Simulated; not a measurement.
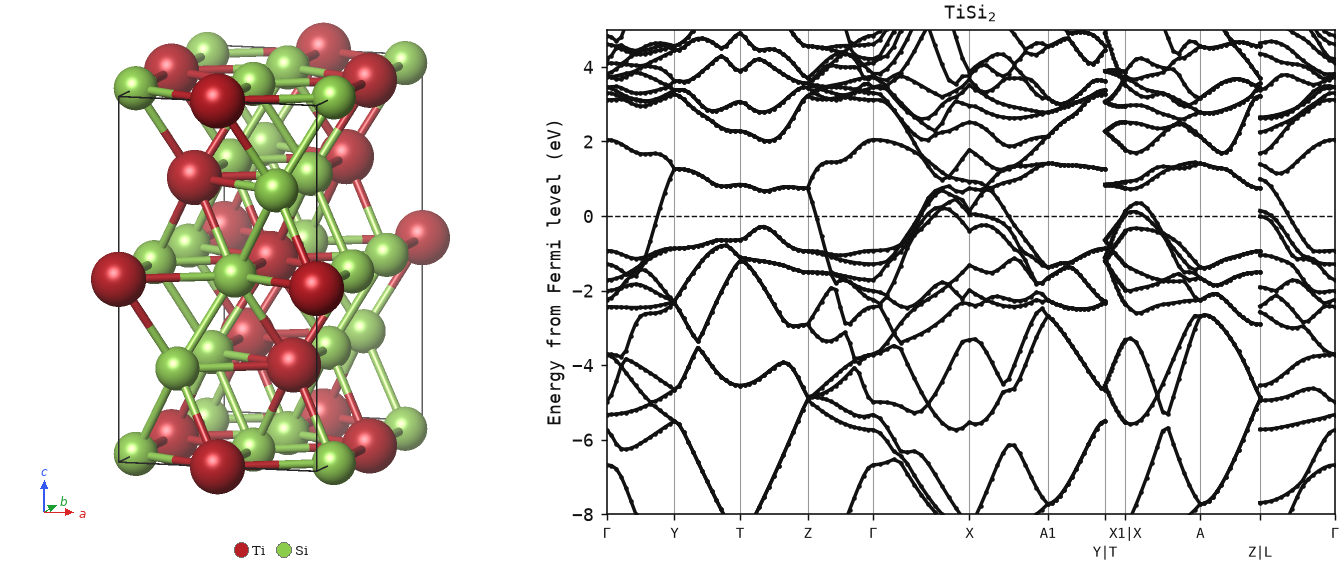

Band structure, beside the structure. Energies are counted from the Fermi level.

The input:

```yaml
crystal:
  lattice:
    - [0.0, 4.1175163063, 4.2628978354]
    - [2.3895119538, 0.0, 4.2628978354]
    - [2.3895119538, 4.1175163063, 0.0]
  atoms:
    - { symbol: Ti, position: [0.75, 0.75, 0.75] }
    - { symbol: Ti, position: [0.5, 0.5, 0.5] }
    - { symbol: Si, position: [0.41256561, 0.08743439, 0.41256561] }
    - { symbol: Si, position: [0.08743439, 0.41256561, 0.08743439] }
    - { symbol: Si, position: [0.16256561, 0.83743439, 0.16256561] }
    - { symbol: Si, position: [0.83743439, 0.16256561, 0.83743439] }
hamiltonian:
  xc: lda
  pseudopotentials: { kind: paw }
kpoints:
  mp_grid: { grid: [7, 7, 7] }
  band_path:
    path:
      - [[0.0, 0.0, 0.0], [0.5, 0.0, 0.5], [1.0, 0.5, 0.5], [0.5, 0.5, 0.0], [0.0, 0.0, 0.0], [0.0, 0.4127457158, 0.4127457158], [0.5, 0.2443551471, 0.7443551471], [0.5, 0.0, 0.5]]
      - [[1.0, 0.5, 0.5], [1.0, 0.5872542842, 0.5872542842]]
      - [[0.0, 0.4127457158, 0.4127457158], [0.5, 0.7556448529, 0.2556448529], [0.5, 0.5, 0.0]]
      - [[0.5, 0.5, 0.5], [0.0, 0.0, 0.0]]
    npoints: 14
scf:
  occupations: { method: fermi_dirac, width: 0.05 }
  n_extra_bands: 15
output:
  forces: true
  stress: true
  eigenvalues: true
  fatbands: false
  write_density: true
  write_potential: true
  elf: true
  volumetric_format: npy
```

System: TiSi₂, space group Fddd (No. 70), 6 atoms in the primitive cell.

Computed with an electronic-structure code: LDA, built-in PAW, no spin polarisation, no spin-orbit coupling, 7×7×7 k mesh, 420 eV cutoff, Fermi-Dirac smearing of 0.05 eV.

Does this material conduct, going by its bands?

Answer. A metal: 4 bands cross the Fermi level along this path.

On which lines of the path do bands cross the Fermi level?

Answer. Bands cross the Fermi level on Γ–Y, Z–Γ, Γ–X, X–A1, T–X1, X–A and L–Γ, and not on Y–T, T–Z, A1–Y and A–Z.

The PAW data sets were made with another functional. The k mesh is thin for a metal, so its Fermi level is uncertain. The cell is at −5 GPa in this functional. The cell is a database's computed one. In reduced coordinates of the cell that was run, Y is (0.5, 0, 0.5), T is (1, 0.5, 0.5), Z is (0.5, 0.5, 0), X is (0, 0.413, 0.413), A1 is (0.5, 0.244, 0.744), X1 is (1, 0.587, 0.587), A is (0.5, 0.756, 0.256) and L is (0.5, 0.5, 0.5).

Time and hardware: a run of the LDA band structure behind this (6 atoms in its input) took 15 s on one thread of Intel Xeon at 2.3 GHz, with a peak memory of 0.54 GiB. Launch command: `dft run input.yaml --threads 1 --pin off --max-ram 3584MiB --backend cpu --events-out ev --progress --plain --runs-dir out`. The host was shared with other jobs. The program was a development build.
